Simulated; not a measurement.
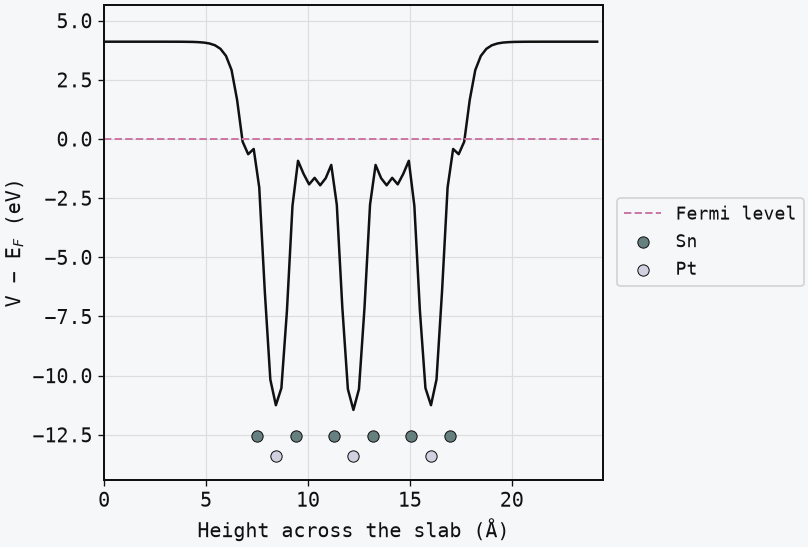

Plane-averaged electrostatic potential energy of an electron across the slab; circles at the bottom mark the heights of the atoms.

System: a (111) slab cut from Sn₂Pt (Fm-3m), unrelaxed, ended by Sn planes, 9 atoms in the cell.

```xyz
9
Lattice="4.6340 0.0000 0.0000 -2.3170 4.0132 0.0000 0.0000 0.0000 24.4591" Properties=species:S:1:pos:R:3 pbc="T T T"
Sn    0.0000    0.0000    7.5000
Pt    2.3170    1.3377    8.4459
Sn    0.0000    2.6755    9.3918
Sn    2.3170    1.3377   11.2837
Pt    0.0000    2.6755   12.2296
Sn    0.0000    0.0000   13.1755
Sn    0.0000    2.6755   15.0673
Pt    0.0000    0.0000   16.0132
Sn    2.3170    1.3377   16.9591
```

Level of theory: DFT PBE, scalar-relativistic, plane waves, PAW, no spin polarisation, 9×9×1 k mesh, 420 eV cutoff.

Read off the work function of each face.

Answer. The work function is 4.11 eV, the same on both faces. The two vacuum levels agree, so the slab has no net dipole along its normal.

How thick are slab and vacuum?

Answer. The outermost atoms are 9.5 Å apart, which leaves 15.0 Å of vacuum in a cell 24.5 Å high.

The atoms aren't at rest in this cell (largest force 0.6 eV/Å), so the relaxed material can differ. Spin-orbit coupling is left out, which matters for Pt.

Run time: the PBE single point behind this (9 atoms in its input) took 54 s of wall time on 4 threads of Intel Xeon at 2.5 GHz (Skylake/Cascade Lake), with a peak memory of 1.2 GiB. Command: `dft run input.yaml --threads 4 --pin off --max-ram 10240MiB --backend cpu --events-out ev --progress --plain --runs-dir out`. The host was shared, so the time is rough. The program was a development build.
